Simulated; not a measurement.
The coordinates of a crystal:

```
Sc
1.0
     4.61546    0.00000    0.00000
     0.00000    4.61546    0.00000
     0.00000    0.00000    4.61546
Sc
4
Direct
  0.00000 0.00000 0.00000
  0.00000 0.50000 0.50000
  0.50000 0.00000 0.50000
  0.50000 0.50000 0.00000
```

Characterise the structure given above.

The element is scandium. Space group Fm-3m (No. 225), lattice face-centred cubic. Type of structure: face-centred cubic (Cu type). The cell holds four atoms. Each Sc has twelve Sc in a cuboctahedral arrangement at 3.26 Å. The bonds build a three-dimensional framework.

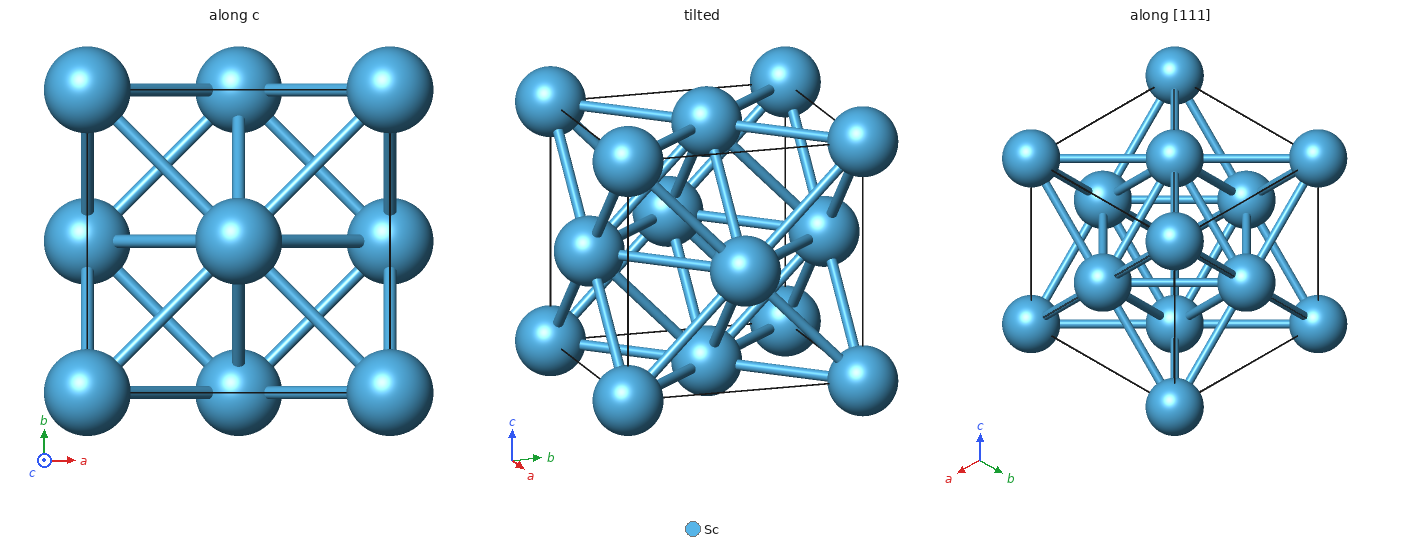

We look at a ball-and-stick model of the crystal along the c axis, slightly off an axis and along [111]. One conventional unit cell is framed, with atoms on its boundary repeated. Colours: scandium blue.

The structure comes from a structure as deposited in the Crystallography Open Database. The cell was then strained or its atoms displaced on purpose. It went into a calculation with the program.

Timing: the run behind this took 2.8 s on one thread (processor not recorded). The program was a development build.
